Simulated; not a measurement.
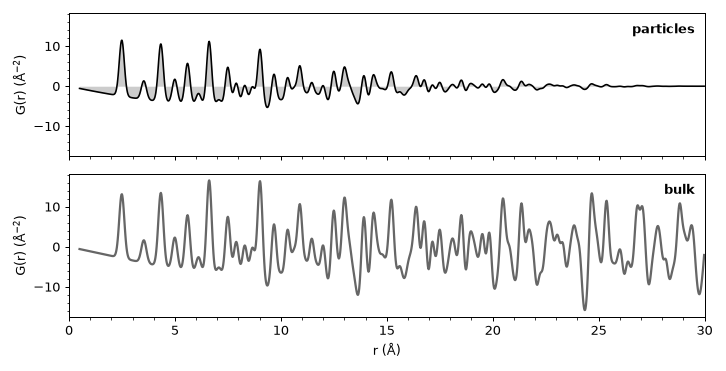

Computed X-ray G(r), with each pair weighted by the product of the atomic numbers (X-ray weights at Q = 0) and a uniform peak width σ = 0.12 Å, for spherical particles of Ni with the bulk structure: the bulk G(r) is multiplied by the envelope of a sphere of diameter D, 1 − 3r/2D + r³/2D³, with no surface relaxation. The number density is 0.0904 atoms per Å³. Basis of the simulation: the input geometry of an electronic-structure calculation (not necessarily at equilibrium).

### How large are the particles?

About 30 Å (3.0 nm): the signal is half of the bulk amplitude at r ≈ 10.4 Å and vanishes at r = D, fading from view somewhat earlier.

### Roughly how many atoms does one particle hold?

About 1300 (number density 0.0904 Å⁻³ times πD³/6).

Run time: the calculation behind this needed 4.6 s of wall time on 2 threads of Intel Xeon at 2.5 GHz (Skylake/Cascade Lake), with a peak memory of 0.28 GiB. The host was shared, and the program was a development build.
